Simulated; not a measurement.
## Run report: Al$_{2}$Cu, geometry relaxation (part 1 of 2)

Al$_{2}$Cu (I4/mcm, 6 atoms in the cell), computed with DFT r2SCAN, scalar-relativistic, plane waves, PAW, no spin polarisation.

The structure derives from a Materials Project entry. Figures and captions count atoms from 1; the log counts them from 0 in places.

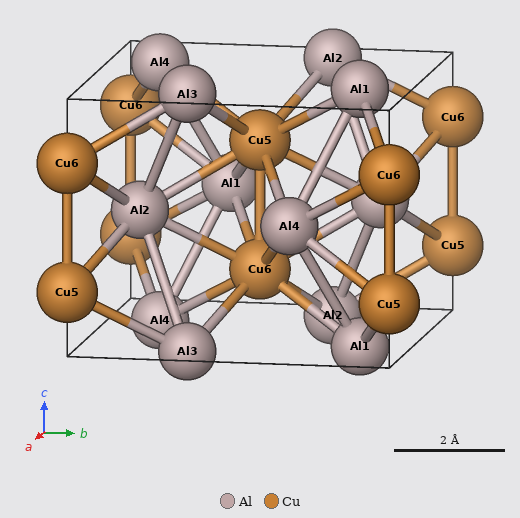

Figure 1. The structure as given in the input (ball-and-stick view of the cell 2 times as large as that of the calculation, set on its symmetry axes, seen slightly off an axis; atoms are numbered from 1 in the order of the input). An atom can appear more than once, as a periodic image.

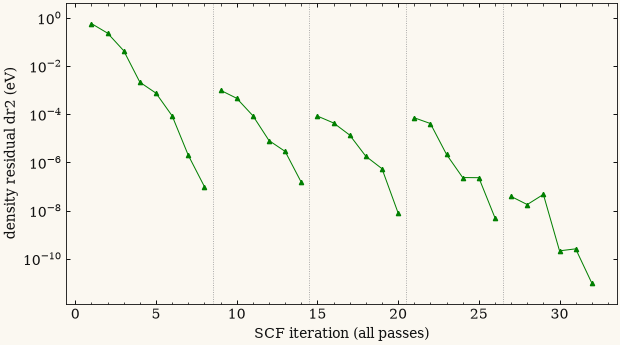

Figure 2. Convergence of the self-consistent field: density residual dr2 against the SCF iteration. The dotted lines part the SCF passes of the relaxation: geometry steps, rejected trials and re-solves on a re-selected basis. The 5 passes take 6 to 8 iterations each, 32 in all.

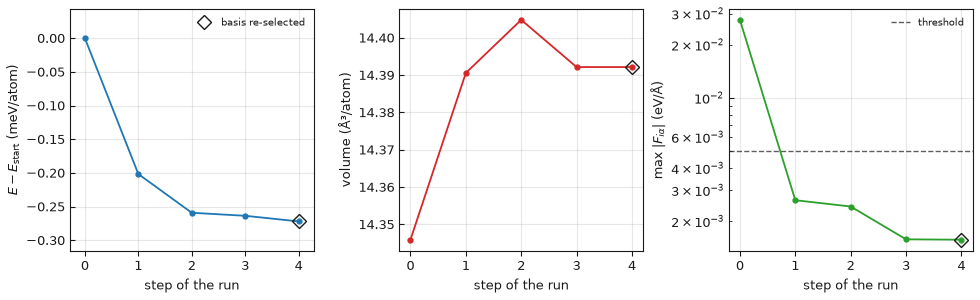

Figure 3. Progress of the relaxation, step by step (the first geometry is step 0 here and step 1 in the log).

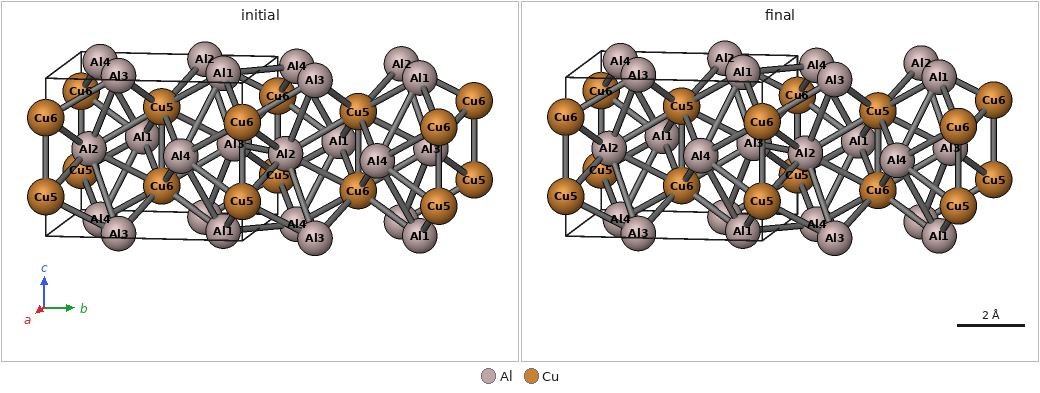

Figure 4. Before (left) and after (right) the relaxation, at one scale (ball-and-stick view of the cell 2 times as large as that of the calculation, set on its symmetry axes, repeated 1 × 2 × 1, seen slightly off an axis). Over 3 geometry steps the energy falls by 0.3 meV per atom. The largest force component goes from 0.028 to 0.0016 eV/Å. Pressure: 0.38 GPa at the start and 0.04 GPa at the end. The largest moves relative to the cell, 0.007 Å, are those of Al1, Al2, Al3 and Al4. Cu stays in place. The volume changes by +0.3 %, with a = b 5.998 → 5.991 Å (−0.1 %), c 4.785 → 4.812 Å (+0.6 %). Among the contacts that change: Cu5–Cu6 2.393 → 2.406 Å, Al1–Al4 2.691 → 2.702 Å. The space group stays I4/mcm (No. 140). A last SCF at the same geometry on a re-selected plane-wave basis shifts the energy by next to nothing (0.0 meV per atom). (Atoms are counted from 1 in the order of the input.)

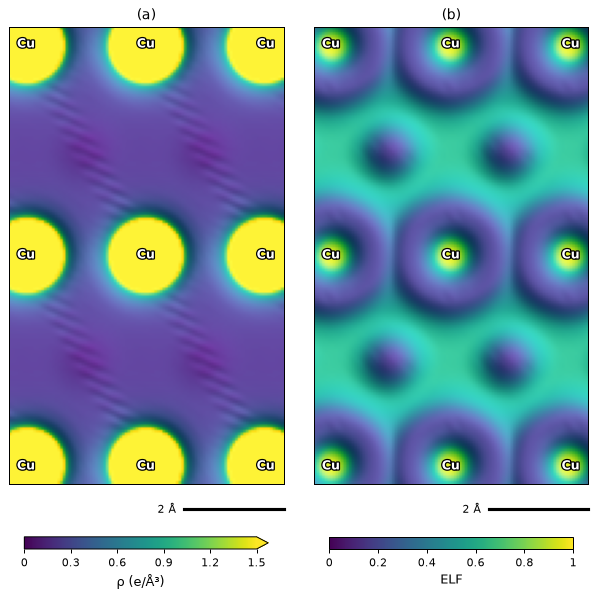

Figure 5. (a) valence electron density; (b) electron localisation function on the (11̄0) plane of the conventional cell. Atoms in the plane: Cu. Cu–Cu (2.41 Å): ρ at the midpoint is about 0.36 e/Å³; the ELF is about 0.25 at the midpoint (no shared electron pair). Away from the nuclei the density in this plane falls to 0.18 e/Å³ at its lowest. The strong features right at Cu lie inside the PAW spheres (semicore, d or f shells) and say nothing about bonding. The plotted fields are those of the smooth pseudo-waves, so they aren't physical inside the PAW spheres.

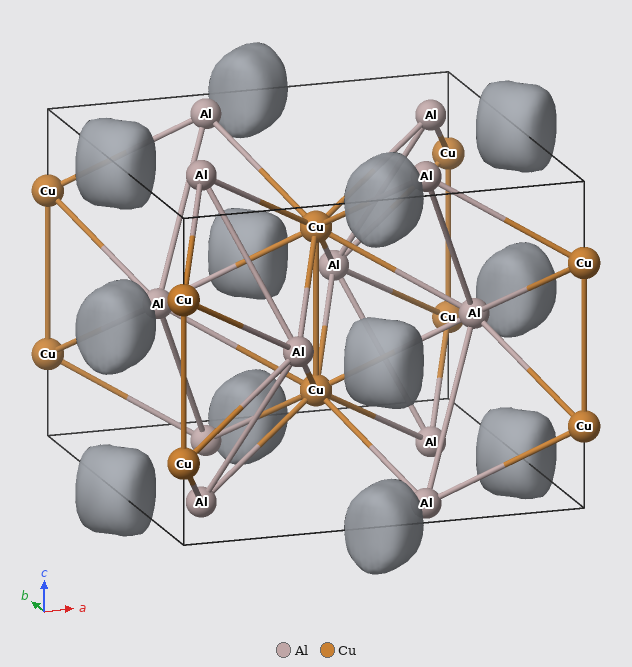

Figure 6. Isosurface of the ELF at 0.7 (grey), seen slightly off an axis. Core shells and regions of very low density are left out. Sticks mark near contacts. The outline is the cell set on symmetry axes. Along the contacts the grid gives the following. Cu–Cu (2.41 Å): the ELF is about 0.25 at the midpoint (no shared electron pair). Al–Cu (2.55 Å): the ELF peaks at about 0.65 between the atoms.

The input that produced these results follows, with the program's output.

**Input**
```yaml
crystal:
  lattice:
    - [-2.9988978291, 2.9988978291, 2.3927372905]
    - [2.9988978291, -2.9988978291, 2.3927372905]
    - [2.9988978291, 2.9988978291, -2.3927372905]
  atoms:
    - { symbol: Al, position: [0.84139308, 0.65860692, 0.5] }
    - { symbol: Al, position: [0.65860692, 0.15860692, 0.81721383] }
    - { symbol: Al, position: [0.34139308, 0.84139308, 0.18278617] }
    - { symbol: Al, position: [0.15860692, 0.34139308, 0.5] }
    - { symbol: Cu, position: [0.25, 0.25, 0.0] }
    - { symbol: Cu, position: [0.75, 0.75, 0.0] }
basis:
  ecutwfc: 500
kpoints:
  mp_grid: { grid: [10, 10, 10] }
hamiltonian:
  xc: r2scan
scf:
  occupations: { method: gaussian, width: 0.1 }
output:
  forces: true
  stress: true
  eigenvalues: true
  write_density: true
  write_potential: true
  elf: true
  volumetric_format: npy
relax:
  adjacent_minimum: "off"
  f_tol: 0.005
  max_steps: 80
  cell: { stress_tol: 0.05 }
```

Launched with:
```bash
dft run input.yaml --threads 1 --pin off --max-ram 2560MiB --backend cpu --events-out ev --progress --plain --runs-dir out
```

**Output**
```
Engine: dft, x86_64-unknown-linux-gnu
Pseudopotentials: kind: paw
Pseudopotential: Al, paw, valence charge 3, recommended cutoff 500 eV (meta_gga), Al.paw
Pseudopotential: Cu, paw, valence charge 19, recommended cutoff 500 eV (meta_gga), Cu.paw
Functional definition: r2SCAN
  parameter k0 = 0.174
  parameter k1 = 0.065
  parameter a1 = 4.9479
  exchange = r2scan_x(k0 = k0, k1 = k1, a1 = a1)
  correlation = r2scan_c
Crystal: 6 atoms, lattice volume = 86.075 Å³
Basis set: ecut = 500 eV, 2161 PW (Γ), exchange–correlation on 144×144×144 points (64 copies of the dense FFT grid, shifted against one another)
Bands: 31, of which v1, the nominal top of the filled ones, is band 25 counted from 1 (24 counted from 0)
Symmetry: 16 space group operations
Space group: I4/mcm (ITA 140), of the structure as read, at distance tolerance 4.4e-5 Å
k-points: 102 of 1000
Non-local potential: Al, projectors of the file, l = 0: 2, l = 1: 2, l = 2: 1
Non-local potential: Cu, projectors of the file, l = 0: 3, l = 1: 2, l = 2: 3, l = 3: 1
PAW form: soft (Blöchl's): semilocal exchange-correlation on the pseudo side does not see the compensation charge
PAW frozen core: Al, regenerated for the run's functional (the file was generated under x = pbe(κ = 0.804, μ = 0.2195149727645171), c = pbe(β = 0.06672455060314922))
PAW frozen core: Cu, regenerated for the run's functional (the file was generated under x = pbe(κ = 0.804, μ = 0.2195149727645171), c = pbe(β = 0.06672455060314922))
PAW one-centre angular grid: Al, 302 points (default); XC on 160 Gauss nodes
PAW one-centre angular grid: Cu, 590 points (default); XC on 160 Gauss nodes
Initial density: superposition of atomic densities (neutral atoms: chi_scale 0, normalization atom), corrected by the library's trained network
Initial wavefunctions: pseudopotential atomic-orbital guess
Functional: x = r2scan, c = r2scan; τ floored in thin density (d = 2e-4 eV/Å³)
SCF iter   1: F=—  HF=-15425.135187 eV  |F-HF|=—  |Δ(HF+E_count)|=         —  Δρ=2.96e-2  dr2=5.80e-1  dr2_τ=2.00e-2  ethr=1.77e-3  ⟨swp⟩=7.8  Hψ=15782  notcnv=0
preconditioner: auto → Kerker (q_TF=auto, 2.492 Å⁻¹)  [metal: Δε(μ)=0.002 eV  Ē_g=7.974 eV  σ=0.100 eV  W_gap=0.01  n_scr=16 (ndim 8)  ℏωp=23.3 eV  f_vac=0.000  D(μ)=1.83/eV (n_scr^D=12)]
SCF iter   2: F=—  HF=-15425.169248 eV  |F-HF|=—  |Δ(HF+E_count)|=   3.41e-2  Δρ=2.30e-2  dr2=2.32e-1  dr2_τ=2.89e-3  ethr=1.16e-3  ⟨swp⟩=2.0  Hψ=5904  notcnv=0  defer=130
SCF iter   3: F=—  HF=-15425.096564 eV  |F-HF|=—  |Δ(HF+E_count)|=   7.27e-2  Δρ=5.99e-3  dr2=4.32e-2  dr2_τ=7.70e-5  ethr=4.64e-4  ⟨swp⟩=2.0  Hψ=5025  notcnv=0  defer=130
SCF iter   4: F=—  HF=-15425.087075 eV  |F-HF|=—  |Δ(HF+E_count)|=   9.49e-3  Δρ=1.82e-3  dr2=2.13e-3  dr2_τ=1.76e-5  ethr=8.63e-5  ⟨swp⟩=1.0  Hψ=3983  notcnv=0  defer=127
SCF iter   5: F=—  HF=-15425.087482 eV  |F-HF|=—  |Δ(HF+E_count)|=   4.06e-4  Δρ=6.68e-4  dr2=7.48e-4  dr2_τ=1.99e-6  ethr=4.26e-6  ⟨swp⟩=2.0  Hψ=4253  notcnv=0  defer=127
SCF iter   6: F=—  HF=-15425.087315 eV  |F-HF|=—  |Δ(HF+E_count)|=   1.67e-4  Δρ=3.21e-4  dr2=8.52e-5  dr2_τ=1.89e-7  ethr=1.50e-6  ⟨swp⟩=2.5  Hψ=4561  notcnv=0  defer=127
SCF iter   7: F=—  HF=-15425.087307 eV  |F-HF|=—  |Δ(HF+E_count)|=   7.24e-6  Δρ=5.90e-5  dr2=1.97e-6  dr2_τ=1.16e-8  ethr=1.70e-7  ⟨swp⟩=2.3  Hψ=4293  notcnv=0  defer=127
SCF iter   8: F=-15425.087307 eV  HF=-15425.087307 eV  |F-HF|=7.35e-8  |Δ(HF+E_count)|=   2.04e-8  Δρ=9.95e-6  dr2=9.82e-8  dr2_τ=4.01e-10  ethr=2.00e-10  ⟨swp⟩=10.2  Hψ=22158  notcnv=0
SCF 1 converged in 8 iterations: F = -15425.087307 eV  dr2 = 9.82e-8
  greatest PAW one-centre occupation: 1.000 electrons in one spin orbital (limit 2), on the Cu atom at site 5 (counted from 0), in its partial waves of l = 0
relax step   1: F+E_penalty+E_count = -15425.08730740 eV  Δ(F+E_penalty+E_count) = +0.000e0 eV  max|allowed force component| = 2.770e-2 eV/Å  Δτ_max = 0.0000 Å  P = +0.379 GPa  Ω = 86.075 Å³  (8 SCF iters, dr2 threshold 1.00e-7 eV, accepted)
Crystal: 6 atoms, lattice volume = 86.343 Å³
Initial density: handed on by an earlier stage of this run
Initial wavefunctions: those handed on with the density
iter 1 solved again at ethr=2.08e-6 eV; its pass at ethr=3.10e-3 eV (dr2=1.04e-3 eV) is discarded
SCF iter   1: F=—  HF=-15425.088250 eV  |F-HF|=—  |Δ(HF+E_count)|=         —  Δρ=1.16e-3  dr2=9.86e-4  dr2_τ=3.09e-4  ethr=2.08e-6  ⟨swp⟩=2.8  Hψ=16015  notcnv=0
preconditioner: auto → Kerker (q_TF=auto, 2.491 Å⁻¹)  [metal: Δε(μ)=0.044 eV  Ē_g=7.731 eV  σ=0.100 eV  W_gap=0.24  n_scr=16 (ndim 8)  ℏωp=23.3 eV  f_vac=0.000  D(μ)=1.86/eV (n_scr^D=12)]
SCF iter   2: F=—  HF=-15425.088664 eV  |F-HF|=—  |Δ(HF+E_count)|=   4.14e-4  Δρ=1.05e-3  dr2=4.58e-4  dr2_τ=4.59e-6  ethr=1.97e-6  ⟨swp⟩=2.0  Hψ=5064  notcnv=0
SCF iter   3: F=—  HF=-15425.088531 eV  |F-HF|=—  |Δ(HF+E_count)|=   1.33e-4  Δρ=2.21e-4  dr2=8.69e-5  dr2_τ=1.57e-7  ethr=9.16e-7  ⟨swp⟩=2.0  Hψ=4618  notcnv=0
SCF iter   4: F=—  HF=-15425.088517 eV  |F-HF|=—  |Δ(HF+E_count)|=   1.39e-5  Δρ=1.02e-4  dr2=8.06e-6  dr2_τ=1.14e-7  ethr=1.74e-7  ⟨swp⟩=2.5  Hψ=4614  notcnv=0
SCF iter   5: F=—  HF=-15425.088518 eV  |F-HF|=—  |Δ(HF+E_count)|=   5.25e-7  Δρ=7.47e-5  dr2=2.85e-6  dr2_τ=6.42e-9  ethr=1.61e-8  ⟨swp⟩=2.4  Hψ=4786  notcnv=0
SCF iter   6: F=-15425.088517 eV  HF=-15425.088517 eV  |F-HF|=6.45e-8  |Δ(HF+E_count)|=   5.13e-7  Δρ=9.86e-6  dr2=1.49e-7  dr2_τ=4.53e-10  ethr=1.20e-9  ⟨swp⟩=6.2  Hψ=19750  notcnv=0
SCF 2 converged in 6 iterations: F = -15425.088517 eV  dr2 = 1.49e-7
relax step   2: F+E_penalty+E_count = -15425.08851717 eV  Δ(F+E_penalty+E_count) = -1.210e-3 eV  max|allowed force component| = 2.634e-3 eV/Å  Δτ_max = 0.0051 Å  P = +0.045 GPa  Ω = 86.343 Å³  energy of the carried Pulay correction = -4.794e-5 eV  (6 SCF iters, dr2 threshold 6.00e-7 eV, accepted)
Crystal: 6 atoms, lattice volume = 86.429 Å³
Basis set: ecut = 500 eV, 2177 PW (Γ), exchange–correlation on 144×144×144 points (64 copies of the dense FFT grid, shifted against one another)
iter 1 solved again at ethr=1.86e-7 eV; its pass at ethr=3.10e-3 eV (dr2=9.30e-5 eV) is discarded
SCF iter   1: F=—  HF=-15425.088561 eV  |F-HF|=—  |Δ(HF+E_count)|=         —  Δρ=3.77e-4  dr2=8.37e-5  dr2_τ=2.48e-4  ethr=1.86e-7  ⟨swp⟩=2.0  Hψ=15703  notcnv=0
preconditioner: auto → Kerker (q_TF=auto, 2.490 Å⁻¹)  [metal: Δε(μ)=0.017 eV  Ē_g=7.716 eV  σ=0.100 eV  W_gap=0.09  n_scr=16 (ndim 8)  ℏωp=23.3 eV  f_vac=0.000  D(μ)=1.86/eV (n_scr^D=12)]
SCF iter   2: F=—  HF=-15425.088871 eV  |F-HF|=—  |Δ(HF+E_count)|=   3.09e-4  Δρ=3.00e-4  dr2=4.33e-5  dr2_τ=5.09e-7  ethr=1.67e-7  ⟨swp⟩=2.0  Hψ=5723  notcnv=0
SCF iter   3: F=—  HF=-15425.088862 eV  |F-HF|=—  |Δ(HF+E_count)|=   8.56e-6  Δρ=1.31e-4  dr2=1.36e-5  dr2_τ=6.68e-8  ethr=8.66e-8  ⟨swp⟩=2.0  Hψ=4548  notcnv=0
SCF iter   4: F=—  HF=-15425.088862 eV  |F-HF|=—  |Δ(HF+E_count)|=   1.58e-7  Δρ=4.99e-5  dr2=1.79e-6  dr2_τ=1.56e-8  ethr=2.72e-8  ⟨swp⟩=2.4  Hψ=4630  notcnv=0
SCF iter   5: F=—  HF=-15425.088862 eV  |F-HF|=—  |Δ(HF+E_count)|=   1.46e-7  Δρ=2.83e-5  dr2=5.47e-7  dr2_τ=1.86e-9  ethr=3.57e-9  ⟨swp⟩=1.5  Hψ=4060  notcnv=0
SCF iter   6: F=-15425.088862 eV  HF=-15425.088862 eV  |F-HF|=3.60e-9  |Δ(HF+E_count)|=   6.74e-8  Δρ=3.61e-6  dr2=7.90e-9  dr2_τ=5.80e-11  ethr=6.34e-10  ⟨swp⟩=7.2  Hψ=17199  notcnv=0
SCF 3 converged in 6 iterations: F = -15425.088862 eV  dr2 = 7.90e-9
```

A run of the r2SCAN cell relaxation behind this (6 atoms in its input) needed 5.5 min (wall time) on one thread of Intel Xeon at 2.5 GHz (Skylake/Cascade Lake), with a peak memory of 0.77 GiB. The host was shared, so the time is rough. The program was a development build.
